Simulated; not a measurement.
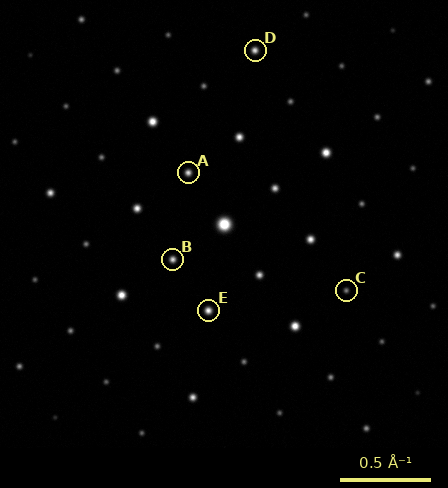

The pattern is a kinematic simulation for 200 kV electrons (no multiple scattering; isotropic B = 0.5 Å²). The zone axis points towards the electron source and the pattern is seen from the source side.

Al₂ZnO₄, space group Fd-3m (No. 227), a = 8.17 Å. Structure: coordinates from a relaxation with the program, DFT, PAW plane waves, pbe.

Spot A is indexed -2 -2 0 and spot B 2 -2 0.

**Index the other marked spots.**

C = −2A − B = 2 6 0 (d = 1.292 Å). D = 2A − 2B = -8 0 0 (d = 1.021 Å). E = −A + B = 4 0 0 (d = 2.043 Å).

**Find the zone axis.**

The cross product of A and B is parallel to [001]; every spot obeys hu + kv + lw = 0.

**What are the spacings of A and B and the angle between them?**

d(A) = 2.889 Å, d(B) = 2.889 Å, and the angle is 90.0°.

Timing: the run behind this (14 atoms in its input) needed 62 s on 2 threads (processor not recorded). The program was a development build.
